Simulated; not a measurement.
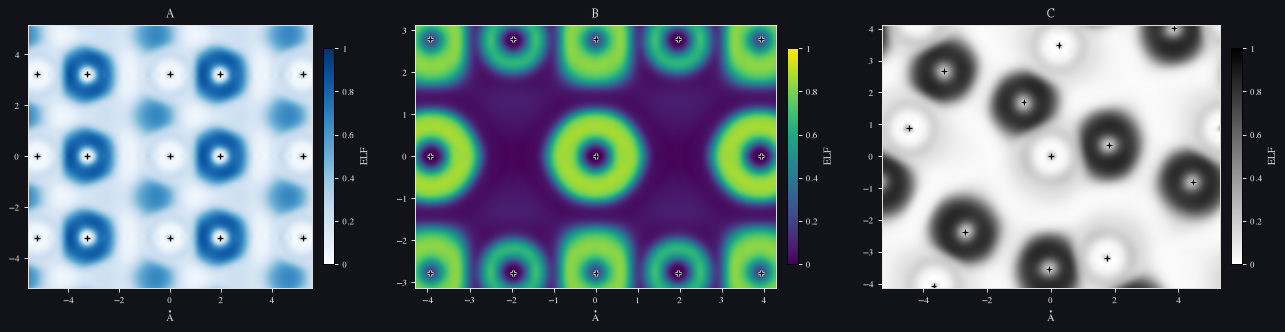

The electron localisation function of 3 systems, each on a plane through atoms (crosses mark nuclei in the plane).

Method: DFT PBE, scalar-relativistic, plane waves, PAW.

System 1: Ga2O3, the (111) plane of the calculation cell. Space group C2/m; a cell that goes back to a database of computed crystals (as listed there, or changed since), not necessarily the ambient phase.

```yaml
crystal:
  lattice:
    - [4.82911, -1.54165, 5.71516]
    - [6.22710, 4.62494, 0.00622]
    - [-1.39798, 6.16659, 5.70894]
  atoms:
    - { symbol: Ga, position: [0.84903, 0.83396, 0.83679] }
    - { symbol: Ga, position: [0.09903, 0.58396, 0.58679] }
    - { symbol: Ga, position: [0.59903, 0.08396, 0.08679] }
    - { symbol: Ga, position: [0.34903, 0.33396, 0.33679] }
    - { symbol: Ga, position: [0.90097, 0.41604, 0.41321] }
    - { symbol: Ga, position: [0.15097, 0.16604, 0.16321] }
    - { symbol: Ga, position: [0.65097, 0.66604, 0.66321] }
    - { symbol: Ga, position: [0.40097, 0.91604, 0.91321] }
    - { symbol: Ga, position: [0.03519, 0.78496, 0.17008] }
    - { symbol: Ga, position: [0.28519, 0.53496, 0.92008] }
    - { symbol: Ga, position: [0.78519, 0.03496, 0.42008] }
    - { symbol: Ga, position: [0.53519, 0.28496, 0.67008] }
    - { symbol: Ga, position: [0.71481, 0.46504, 0.07992] }
    - { symbol: Ga, position: [0.96481, 0.21504, 0.82992] }
    - { symbol: Ga, position: [0.46481, 0.71504, 0.32992] }
    - { symbol: Ga, position: [0.21481, 0.96504, 0.57992] }
    - { symbol: O, position: [0.99964, 0.00831, 0.74367] }
    - { symbol: O, position: [0.24964, 0.75831, 0.49367] }
    - { symbol: O, position: [0.74964, 0.25831, 0.99367] }
    - { symbol: O, position: [0.49964, 0.50831, 0.24367] }
    - { symbol: O, position: [0.75036, 0.24169, 0.50633] }
    - { symbol: O, position: [0.00036, 0.99169, 0.25633] }
    - { symbol: O, position: [0.50036, 0.49169, 0.75633] }
    - { symbol: O, position: [0.25036, 0.74169, 0.00633] }
    - { symbol: O, position: [0.08756, 0.56505, 0.34810] }
    - { symbol: O, position: [0.33756, 0.31505, 0.09810] }
    - { symbol: O, position: [0.83756, 0.81505, 0.59810] }
    - { symbol: O, position: [0.58756, 0.06505, 0.84810] }
    - { symbol: O, position: [0.66244, 0.68495, 0.90190] }
    - { symbol: O, position: [0.91244, 0.43495, 0.65190] }
    - { symbol: O, position: [0.41244, 0.93495, 0.15190] }
    - { symbol: O, position: [0.16244, 0.18495, 0.40190] }
    - { symbol: O, position: [0.42723, 0.89979, 0.68197] }
    - { symbol: O, position: [0.67723, 0.64979, 0.43197] }
    - { symbol: O, position: [0.17723, 0.14979, 0.93197] }
    - { symbol: O, position: [0.92723, 0.39979, 0.18197] }
    - { symbol: O, position: [0.32277, 0.35021, 0.56803] }
    - { symbol: O, position: [0.57277, 0.10021, 0.31803] }
    - { symbol: O, position: [0.07277, 0.60021, 0.81803] }
    - { symbol: O, position: [0.82277, 0.85021, 0.06803] }
```

System 2: GaN, the (11̄0) plane of the conventional cell. Space group P6₃mc; a cell that goes back to a database of computed crystals (as listed there, or changed since), not necessarily the ambient phase.

```
CELL_PARAMETERS angstrom
3.21837 0.00000 0.00000
-1.60919 2.78719 0.00000
0.00000 0.00000 5.24317
ATOMIC_POSITIONS crystal
Ga 0.66667 0.33333 0.49913
Ga 0.33333 0.66667 0.99913
N 0.66667 0.33333 0.87587
N 0.33333 0.66667 0.37587
```

System 3: SrTiO3, the (110) plane of the conventional cell. Space group Pm-3m; a cell that goes back to a database of computed crystals (as listed there, or changed since), not necessarily the ambient phase; computed without spin polarisation.

```cif
data_structure
_symmetry_space_group_name_H-M 'P 1'
_symmetry_Int_Tables_number 1
_cell_length_a 3.9364
_cell_length_b 3.9364
_cell_length_c 3.9364
_cell_angle_alpha 90.000
_cell_angle_beta 90.000
_cell_angle_gamma 90.000
_cell_volume 61.00
loop_
_atom_site_label
_atom_site_type_symbol
_atom_site_fract_x
_atom_site_fract_y
_atom_site_fract_z
_atom_site_occupancy
Sr1 Sr 0.00000 0.00000 0.00000 1
Ti1 Ti 0.50000 0.50000 0.50000 1
O1 O 0.50000 0.00000 0.50000 1
O2 O 0.50000 0.50000 0.00000 1
O3 O 0.00000 0.50000 0.50000 1
```

Which map belongs to which system?

Panel A is system 2, GaN: the plane holds Ga and N. Ga–N (1.98 Å): the ELF peaks at about 0.85 in the valence shell of N, 0.7 Å from its nucleus, and is about 0.45 at the midpoint. Panel B is system 3, SrTiO3: the plane holds Sr, Ti and O. Ti–O (1.97 Å): the ELF peaks at about 0.85 in the valence shell of O, 0.6 Å from its nucleus, and is about 0.20 at the midpoint: no localised pair shows between them. Panel C is system 1, Ga2O3: the plane holds Ga and O. Ga–O (1.86 Å): the ELF peaks at about 0.80 in the valence shell of O, 0.6 Å from its nucleus, and is about 0.40 at the midpoint.

Wall times: PBE cell relaxation (2 runs, 4 to 5 atoms), 25 to 33 s each on 4 to 8 threads; PBE single point (40 atoms), 48 s on 4 threads. They ran on AMD EPYC (Zen 3) or Intel Xeon at 2.7 GHz. Launch command of the longest: `dft run input.yaml --threads 4 --pin off --max-ram 8192MiB --backend cpu --events-out ev --progress --plain --runs-dir out`. This isn't a like-for-like benchmark. The hosts were shared with other jobs. The program was a development build.
